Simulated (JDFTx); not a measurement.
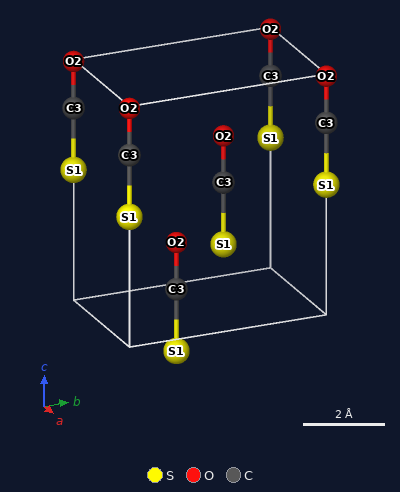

Figure 1. The input geometry (ball-and-stick view of the cell 3 times as large as that of the calculation, set on its symmetry axes, seen slightly off an axis; atoms are numbered from 1 in the order of the input). An atom can appear more than once, as a periodic image. Near neighbours in the periodic cell (some may lie outside the picture): S has 1 C at 1.56 Å; O has 1 C at 1.18 Å; C has 1 O at 1.18 Å and 1 S at 1.56 Å.

CSO: geometry relaxation (part 1 of 2)

System: CSO (3 atoms in the cell).
Method: Kohn-Sham DFT of a periodic cell, PBEsol, PseudoDojo-SR-PBEsol-0.4.1-standard, no spin polarisation (JDFTx 1.7.0 (patched build)).

The structure derives from a Materials Project entry.

The program's output:
```
*************** JDFTx 1.7.0 (patched build) ***************

Input parsed successfully to the following command list (including defaults):
[... the input with its defaults ...]

---------- Setting up symmetries ----------

Found 12 point-group symmetries of the bravais lattice
Found 6 space-group symmetries with basis
Applied RMS atom displacement 0 bohrs to make symmetries exact.

---------- Initializing the Grid ----------
R =
[      6.22474     -6.22474            0  ]
[      3.59385      3.59385     -7.18771  ]
[       3.8239       3.8239       3.8239  ]
unit cell volume = 513.262
G =
[   0.504695   0.291386   0.547712  ]
[  -0.504695   0.291386   0.547712  ]
[ -7.84688e-18  -0.582771   0.547712  ]
Minimum fftbox size, Smin = [  68  68  68  ]
Chosen fftbox size, S = [  70  70  70  ]

---------- Initializing tighter grid for wavefunction operations ----------
R =
[      6.22474     -6.22474            0  ]
[      3.59385      3.59385     -7.18771  ]
[       3.8239       3.8239       3.8239  ]
unit cell volume = 513.262
G =
[   0.504695   0.291386   0.547712  ]
[  -0.504695   0.291386   0.547712  ]
[ -7.84688e-18  -0.582771   0.547712  ]
Minimum fftbox size, Smin = [  48  48  48  ]
Chosen fftbox size, S = [  48  48  48  ]

---------- Exchange Correlation functional ----------
Initalized PBEsol GGA exchange.
Initalized PBEsol GGA correlation.

---------- Setting up pseudopotentials ----------
Width of ionic core gaussian charges (only for fluid interactions / plotting) set to 0

Reading pseudopotential file 'pseudo/S.upf':
  'S' pseudopotential, 'PBESOL' functional
  Generated using ONCVPSP code by D. R. Hamann
  6 valence electrons, 2 orbitals, 6 projectors, 1001 radial grid points, with lMax = 2
    3S    l: 0   occupation:  2.0   eigenvalue: -0.631879
    3P    l: 1   occupation:  4.0   eigenvalue: -0.256451
  Core radius for overlap checks: 1.58 bohrs.

Reading pseudopotential file 'pseudo/O.upf':
  'O' pseudopotential, 'PBESOL' functional
  Generated using ONCVPSP code by D. R. Hamann
  6 valence electrons, 2 orbitals, 5 projectors, 936 radial grid points, with lMax = 2
    2S    l: 0   occupation:  2.0   eigenvalue: -0.874950
    2P    l: 1   occupation:  4.0   eigenvalue: -0.329796
  Core radius for overlap checks: 1.39 bohrs.

Reading pseudopotential file 'pseudo/C.upf':
  'C' pseudopotential, 'PBESOL' functional
  Generated using ONCVPSP code by D. R. Hamann
  4 valence electrons, 2 orbitals, 4 projectors, 1001 radial grid points, with lMax = 1
    2S    l: 0   occupation:  2.0   eigenvalue: -0.501565
    2P    l: 1   occupation:  2.0   eigenvalue: -0.192331
  Core radius for overlap checks: 1.21 bohrs.

Initialized 3 species with 3 total atoms.

Folded 1 k-points by 7x7x7 to 343 k-points.

---------- Setting up k-points, bands, fillings ----------
Adding inversion symmetry to k-mesh for non-inversion-symmetric unit cell.
Reduced to 44 k-points under symmetry.
Computing the number of bands and number of electrons
Calculating initial fillings.
nElectrons:  16.000000   nBands: 14   nStates: 44

----- Setting up reduced wavefunction bases (one per k-point) -----
average nbasis = 6672.615 , ideal nbasis = 6672.781

---------- Setting up ewald sum ----------
Optimum gaussian width for ewald sums = 2.656777 bohr.
Real space sum over 1331 unit cells with max indices [  5  5  5  ]
Reciprocal space sum over 2197 terms with max indices [  6  6  6  ]

---------- Allocating electronic variables ----------
Initializing wave functions:  linear combination of atomic orbitals
Note: number of bands (14) exceeds available atomic orbitals (12)
S pseudo-atom occupations:   s ( 2 )  p ( 4 )
O pseudo-atom occupations:   s ( 2 )  p ( 4 )
C pseudo-atom occupations:   s ( 2 )  p ( 2 )
	FillingsUpdate:  mu: -0.032301234  nElectrons: 16.000000
LCAOMinimize: Iter:   0  F: -31.5798155449139024  |grad|_K:  6.412e-03  alpha:  1.000e+00
	FillingsUpdate:  mu: -0.040721075  nElectrons: 16.000000
LCAOMinimize: Iter:   1  F: -31.6271034648971430  |grad|_K:  3.227e-03  alpha:  1.675e-01  linmin: -5.307e-01  cgtest:  9.048e-01
LCAOMinimize: Encountered beta<0, resetting CG.
[... 11 lines of inner loops ...]
LCAOMinimize: Iter:   7  F: -31.6420270900208358  |grad|_K:  5.364e-06  alpha:  3.559e-01  linmin: -9.053e-06  cgtest:  5.680e-03
	FillingsUpdate:  mu: -0.048759749  nElectrons: 16.000000
LCAOMinimize: Iter:   8  F: -31.6420271489524403  |grad|_K:  1.964e-06  alpha:  4.750e-01  linmin: -4.120e-05  cgtest: -3.789e-03
LCAOMinimize: Converged (|Delta F|<1.000000e-06 for 2 iters).

--------- Lattice Minimization ---------

-------- Electronic minimization -----------
Will mix electronic density at each iteration.
	FillingsUpdate:  mu: -0.048759749  nElectrons: 16.000000
	FillingsUpdate:  mu: -0.063995499  nElectrons: 16.000000
SCF: Cycle:  0   F: -31.811322355769878   dF: -1.693e-01   |Residual|: 2.944e-01   |deigs|: 1.380e-01
	FillingsUpdate:  mu: -0.038594500  nElectrons: 16.000000
SCF: Cycle:  1   F: -31.915048463008116   dF: -1.037e-01   |Residual|: 1.305e-01   |deigs|: 4.399e-02
	FillingsUpdate:  mu: -0.017822678  nElectrons: 16.000000
SCF: Cycle:  2   F: -31.926694486176959   dF: -1.165e-02   |Residual|: 3.570e-02   |deigs|: 1.670e-02
	FillingsUpdate:  mu: -0.010915458  nElectrons: 16.000000
SCF: Cycle:  3   F: -31.927628480144946   dF: -9.340e-04   |Residual|: 1.196e-02   |deigs|: 6.888e-03
	FillingsUpdate:  mu: -0.010585850  nElectrons: 16.000000
SCF: Cycle:  4   F: -31.927683575918792   dF: -5.510e-05   |Residual|: 4.240e-03   |deigs|: 1.051e-03
	FillingsUpdate:  mu: -0.009906192  nElectrons: 16.000000
SCF: Cycle:  5   F: -31.927702142387218   dF: -1.857e-05   |Residual|: 1.564e-03   |deigs|: 9.080e-04
	FillingsUpdate:  mu: -0.009267438  nElectrons: 16.000000
SCF: Cycle:  6   F: -31.927707394826669   dF: -5.252e-06   |Residual|: 8.449e-04   |deigs|: 6.733e-04
	FillingsUpdate:  mu: -0.009280166  nElectrons: 16.000000
SCF: Cycle:  7   F: -31.927708570651678   dF: -1.176e-06   |Residual|: 1.518e-04   |deigs|: 1.403e-04
	FillingsUpdate:  mu: -0.009245449  nElectrons: 16.000000
SCF: Cycle:  8   F: -31.927708871780688   dF: -3.011e-07   |Residual|: 7.913e-05   |deigs|: 5.747e-05
	FillingsUpdate:  mu: -0.009252853  nElectrons: 16.000000
SCF: Cycle:  9   F: -31.927709003759610   dF: -1.320e-07   |Residual|: 6.000e-05   |deigs|: 5.508e-05
	FillingsUpdate:  mu: -0.009253820  nElectrons: 16.000000
SCF: Cycle: 10   F: -31.927709058794321   dF: -5.503e-08   |Residual|: 2.107e-05   |deigs|: 2.263e-05
	FillingsUpdate:  mu: -0.009254155  nElectrons: 16.000000
SCF: Cycle: 11   F: -31.927709083594287   dF: -2.480e-08   |Residual|: 9.314e-06   |deigs|: 2.539e-05
	FillingsUpdate:  mu: -0.009254424  nElectrons: 16.000000
SCF: Cycle: 12   F: -31.927709093620361   dF: -1.003e-08   |Residual|: 8.869e-06   |deigs|: 1.445e-05
	FillingsUpdate:  mu: -0.009254775  nElectrons: 16.000000
SCF: Cycle: 13   F: -31.927709098946863   dF: -5.327e-09   |Residual|: 6.433e-06   |deigs|: 2.095e-05
	FillingsUpdate:  mu: -0.009255143  nElectrons: 16.000000
SCF: Cycle: 14   F: -31.927709100723789   dF: -1.777e-09   |Residual|: 2.143e-06   |deigs|: 9.724e-06
	FillingsUpdate:  mu: -0.009255153  nElectrons: 16.000000
SCF: Cycle: 15   F: -31.927709101806041   dF: -1.082e-09   |Residual|: 4.783e-06   |deigs|: 2.427e-05
	FillingsUpdate:  mu: -0.009255518  nElectrons: 16.000000
SCF: Cycle: 16   F: -31.927709102102643   dF: -2.966e-10   |Residual|: 2.666e-06   |deigs|: 9.627e-06
	FillingsUpdate:  mu: -0.009255410  nElectrons: 16.000000
SCF: Cycle: 17   F: -31.927709102277621   dF: -1.750e-10   |Residual|: 2.889e-06   |deigs|: 1.064e-05
SCF: Converged (|Delta E|<1.000000e-09 for 2 iters).

Setting wave functions to eigenvectors of Hamiltonian
# Lattice vectors:
R =
[      6.22474     -6.22474            0  ]
[      3.59385      3.59385     -7.18771  ]
[       3.8239       3.8239       3.8239  ]
unit cell volume = 513.262

# Strain tensor in Cartesian coordinates:
[            0            0            0  ]
[            0            0            0  ]
[            0            0            0  ]

# Stress tensor in Cartesian coordinates [Eh/a0^3]:
[   2.1116e-06            0            0  ]
[            0   2.1116e-06            0  ]
[            0            0  6.97911e-05  ]

# Ionic positions in lattice coordinates:
ion S   0.541004000000000   0.541004000000000   0.541004000000000 1
ion O   0.991493000000000   0.991493000000000   0.991493000000000 1
ion C   0.797703000000000   0.797703000000000   0.797703000000000 1

# Forces in Cartesian coordinates:
force S  -0.000000000000000  -0.000000000000000  -0.002449388745705 1
force O   0.000000000000000   0.000000000000000  -0.018001138112417 1
force C   0.000000000000000  -0.000000000000000   0.020460606034343 1

# Energy components:
   Eewald =      -15.9862173167853374
       EH =       13.0391608562794747
     Eloc =      -38.7761796343191065
      Enl =       -1.2295855524653729
      Exc =       -9.2249165958798649
 Exc_core =        1.5483977029386744
       KE =       18.7016314379539175
-------------------------------------
     Etot =      -31.9277091022776212
       TS =        0.0000000000000013
-------------------------------------
        F =      -31.9277091022776212

LatticeMinimize: Iter:   0  F: -31.927709102277621  |grad|_K:  2.773e-02

#--- Lowdin population analysis ---
# oxidation-state S +0.150
# oxidation-state O -0.213
# oxidation-state C +0.274

-------- Electronic minimization -----------
Will mix electronic density at each iteration.
	FillingsUpdate:  mu: -0.009255410  nElectrons: 16.000000
	FillingsUpdate:  mu: -0.006729407  nElectrons: 16.000000
SCF: Cycle:  0   F: -31.925126141993299   dF: -1.229e-02   |Residual|: 6.027e-02   |deigs|: 1.025e-03
	FillingsUpdate:  mu: -0.007400773  nElectrons: 16.000000
SCF: Cycle:  1   F: -31.927318080453940   dF: -2.192e-03   |Residual|: 2.617e-02   |deigs|: 6.187e-03
	FillingsUpdate:  mu: -0.006997372  nElectrons: 16.000000
SCF: Cycle:  2   F: -31.927647702402691   dF: -3.296e-04   |Residual|: 5.477e-03   |deigs|: 2.065e-03
	FillingsUpdate:  mu: -0.006870573  nElectrons: 16.000000
SCF: Cycle:  3   F: -31.927671158492821   dF: -2.346e-05   |Residual|: 2.610e-03   |deigs|: 6.350e-04
	FillingsUpdate:  mu: -0.006832533  nElectrons: 16.000000
SCF: Cycle:  4   F: -31.927674292362667   dF: -3.134e-06   |Residual|: 1.174e-03   |deigs|: 1.335e-04
	FillingsUpdate:  mu: -0.006780558  nElectrons: 16.000000
SCF: Cycle:  5   F: -31.927675133999571   dF: -8.416e-07   |Residual|: 2.703e-04   |deigs|: 4.122e-05
	FillingsUpdate:  mu: -0.006769308  nElectrons: 16.000000
SCF: Cycle:  6   F: -31.927675386249412   dF: -2.522e-07   |Residual|: 1.534e-04   |deigs|: 2.439e-05
	FillingsUpdate:  mu: -0.006761628  nElectrons: 16.000000
SCF: Cycle:  7   F: -31.927675520770094   dF: -1.345e-07   |Residual|: 7.098e-05   |deigs|: 1.004e-05
	FillingsUpdate:  mu: -0.006759914  nElectrons: 16.000000
SCF: Cycle:  8   F: -31.927675552110589   dF: -3.134e-08   |Residual|: 3.829e-05   |deigs|: 4.814e-06
	FillingsUpdate:  mu: -0.006757867  nElectrons: 16.000000
SCF: Cycle:  9   F: -31.927675569837728   dF: -1.773e-08   |Residual|: 1.163e-05   |deigs|: 3.146e-06
	FillingsUpdate:  mu: -0.006758489  nElectrons: 16.000000
SCF: Cycle: 10   F: -31.927675574602869   dF: -4.765e-09   |Residual|: 1.061e-05   |deigs|: 1.096e-06
	FillingsUpdate:  mu: -0.006758482  nElectrons: 16.000000
SCF: Cycle: 11   F: -31.927675577235096   dF: -2.632e-09   |Residual|: 4.483e-06   |deigs|: 1.046e-06
	FillingsUpdate:  mu: -0.006758611  nElectrons: 16.000000
SCF: Cycle: 12   F: -31.927675577783564   dF: -5.485e-10   |Residual|: 2.514e-06   |deigs|: 4.402e-07
	FillingsUpdate:  mu: -0.006758612  nElectrons: 16.000000
SCF: Cycle: 13   F: -31.927675578145138   dF: -3.616e-10   |Residual|: 3.380e-06   |deigs|: 3.497e-07
SCF: Converged (|Delta E|<1.000000e-09 for 2 iters).

Setting wave functions to eigenvectors of Hamiltonian
LatticeMinimize: 	Wolfe criterion not satisfied: alpha: 1  (E-E0)/|gdotd0|: 0.0436098  gdotd/gdotd0: -1.13168 (taking cubic step)

-------- Electronic minimization -----------
Will mix electronic density at each iteration.
	FillingsUpdate:  mu: -0.006758612  nElectrons: 16.000000
	FillingsUpdate:  mu: -0.008065531  nElectrons: 16.000000
SCF: Cycle:  0   F: -31.927803307047807   dF: -1.366e-04   |Residual|: 9.413e-03   |deigs|: 4.697e-05
	FillingsUpdate:  mu: -0.008207892  nElectrons: 16.000000
SCF: Cycle:  1   F: -31.927884501480104   dF: -8.119e-05   |Residual|: 4.467e-03   |deigs|: 1.055e-03
	FillingsUpdate:  mu: -0.008123986  nElectrons: 16.000000
SCF: Cycle:  2   F: -31.927896014878996   dF: -1.151e-05   |Residual|: 1.738e-03   |deigs|: 1.817e-04
	FillingsUpdate:  mu: -0.008084094  nElectrons: 16.000000
SCF: Cycle:  3   F: -31.927896957375022   dF: -9.425e-07   |Residual|: 2.674e-04   |deigs|: 1.537e-04
	FillingsUpdate:  mu: -0.008094441  nElectrons: 16.000000
SCF: Cycle:  4   F: -31.927897131382828   dF: -1.740e-07   |Residual|: 1.599e-04   |deigs|: 1.378e-05
	FillingsUpdate:  mu: -0.008098974  nElectrons: 16.000000
SCF: Cycle:  5   F: -31.927897175610035   dF: -4.423e-08   |Residual|: 5.362e-05   |deigs|: 9.768e-06
	FillingsUpdate:  mu: -0.008095632  nElectrons: 16.000000
SCF: Cycle:  6   F: -31.927897195613202   dF: -2.000e-08   |Residual|: 2.959e-05   |deigs|: 5.159e-06
	FillingsUpdate:  mu: -0.008094630  nElectrons: 16.000000
SCF: Cycle:  7   F: -31.927897203354458   dF: -7.741e-09   |Residual|: 7.102e-06   |deigs|: 1.590e-06
	FillingsUpdate:  mu: -0.008094876  nElectrons: 16.000000
SCF: Cycle:  8   F: -31.927897206553833   dF: -3.199e-09   |Residual|: 6.639e-06   |deigs|: 2.392e-07
	FillingsUpdate:  mu: -0.008094921  nElectrons: 16.000000
SCF: Cycle:  9   F: -31.927897208072061   dF: -1.518e-09   |Residual|: 1.025e-05   |deigs|: 1.010e-07
	FillingsUpdate:  mu: -0.008094913  nElectrons: 16.000000
SCF: Cycle: 10   F: -31.927897208618305   dF: -5.462e-10   |Residual|: 1.537e-05   |deigs|: 2.283e-07
	FillingsUpdate:  mu: -0.008094744  nElectrons: 16.000000
SCF: Cycle: 11   F: -31.927897208809572   dF: -1.913e-10   |Residual|: 2.349e-05   |deigs|: 3.980e-07
SCF: Converged (|Delta E|<1.000000e-09 for 2 iters).

Setting wave functions to eigenvectors of Hamiltonian
# Lattice vectors:
R =
[      6.22469     -6.22469            0  ]
[      3.59382      3.59382     -7.18765  ]
[      3.82286      3.82286      3.82286  ]
unit cell volume = 513.114

# Strain tensor in Cartesian coordinates:
[ -8.19551e-06            0            0  ]
[            0 -8.19551e-06            0  ]
[            0            0 -0.000271028  ]

# Stress tensor in Cartesian coordinates [Eh/a0^3]:
[  2.14047e-06            0            0  ]
[            0  2.14047e-06            0  ]
[            0            0  1.54278e-05  ]

# Ionic positions in lattice coordinates:
ion S   0.540900419560811   0.540900419560811   0.540900419560816 1
ion O   0.990732663660838   0.990732663660838   0.990732663660870 1
ion C   0.798566916778350   0.798566916778350   0.798566916778314 1

# Forces in Cartesian coordinates:
force S  -0.000000000000000   0.000000000000000   0.001260396915321 1
force O  -0.000000000000000   0.000000000000000  -0.000672311825498 1
force C  -0.000000000000000   0.000000000000000  -0.000592050808964 1

# Energy components:
   Eewald =      -15.9223453684006095
       EH =       13.0838646386866113
     Eloc =      -38.8950650422393593
      Enl =       -1.2421551264757822
      Exc =       -9.2308231912407788
 Exc_core =        1.5483977410378693
       KE =       18.7302291398224803
-------------------------------------
     Etot =      -31.9278972088095720
       TS =        0.0000000000000013
-------------------------------------
        F =      -31.9278972088095720

LatticeMinimize: Iter:   1  F: -31.927897208809572  |grad|_K:  1.846e-03  alpha:  4.847e-01  linmin: -6.059e-03

#--- Lowdin population analysis ---
# oxidation-state S +0.135
# oxidation-state O -0.204
# oxidation-state C +0.281
```

Command: `jdftx -c 2 -i CSO.in -o CSO.out`.
